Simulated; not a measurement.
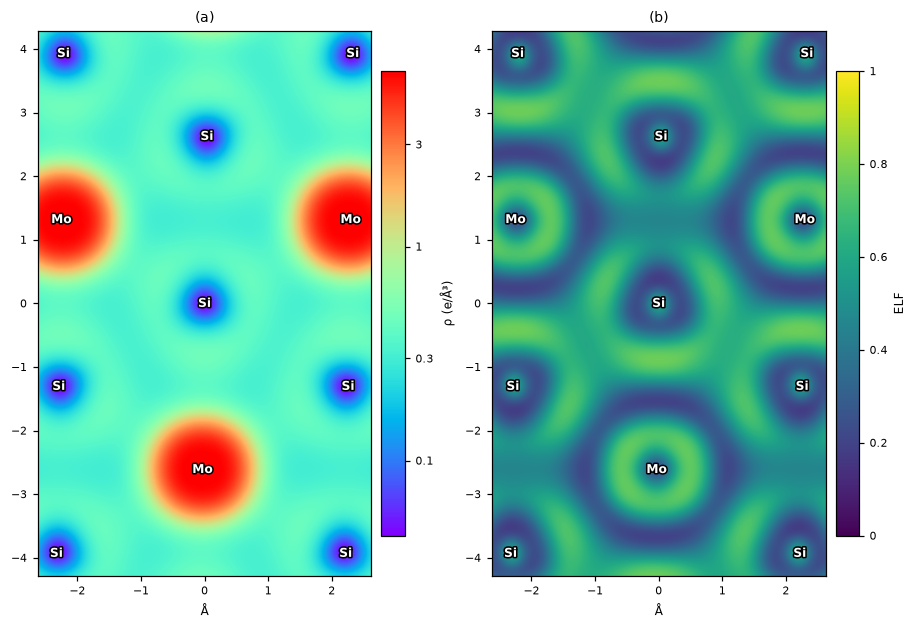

*Si$_{2}$Mo. (a) valence charge density (pseudo); (b) ELF on the (010) plane of the conventional cell.*

Space group C2/m; changed on purpose from its base cell (equal xy, yz and zx shear strains of +1 %, PAW files); not relaxed (largest force 0.3 eV/Å); computed pressure about −3 GPa in this cell; computed without spin polarisation.

All numbers below come from DFT, PBEsol, PAW with the program's default frozen-core files, scalar-relativistic.

In a PAW calculation such maps are meaningful between the atoms, not at the nuclei.

### What do the fields say about this system?

Atoms in the plane: Si and Mo.
Si–Mo (2.61 Å): ρ is about 0.41 e/Å³ halfway; the ELF peaks at about 0.70 in the valence shell of Si, 0.9 Å from its nucleus, and is about 0.40 at the midpoint.
Between the atoms the lowest density in this plane is 0.3 e/Å³.
The features right at Mo lie inside the PAW spheres, where the map follows smoothed inner orbitals and isn't to be read closely.

The run behind this (3 atoms in its input) needed 25 s (wall time) on one thread of Arm Neoverse V2, with a peak memory of 0.61 GiB. Command: `dft run input.yaml --threads 1 --pin off --max-ram 6144MiB --backend cpu --events-out ev --progress --plain --runs-dir out`. The host was shared, and the program was a development build.
